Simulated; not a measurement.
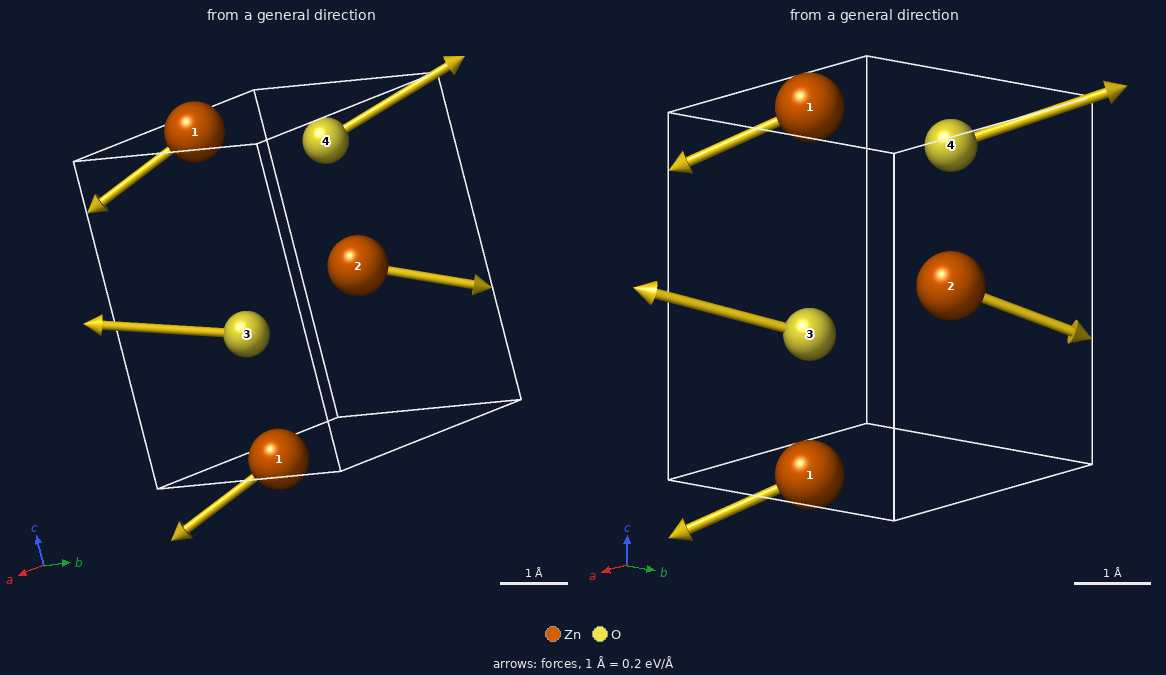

A spheres-only picture of a crystal structure, seen from two general directions. The parallelepiped is the cell (the run's own, in a reduced setting). The arrows are the computed forces on the atoms.

System: ZnO. Electronic-structure method: DFT PBEsol, scalar-relativistic, plane waves, PAW. Parameters: cutoff 420 eV, k-points about 0.25 Å⁻¹ apart, Gaussian smearing of 0.05 eV, no spin polarisation.

Do the forces show a relaxed structure?

Answer. No. The atoms still feel forces of up to about 0.43 eV/Å, far above a usual threshold of 0.01 to 0.03 eV/Å.

Identify the atom with the maximum force.

Answer. O3 and O4, about 0.43 eV/Å.

Give the mean magnitude of the force by element.

Answer. Mean magnitudes: about Zn 0.32 eV/Å, O 0.43 eV/Å.

The initial geometry was a measured structure from the Crystallography Open Database. The cell was then strained or its atoms displaced on purpose. It went into a calculation with the program.

The PBEsol single point behind this (4 atoms in its input) took 12 s of wall time on one thread (processor not recorded). The program was a development build.
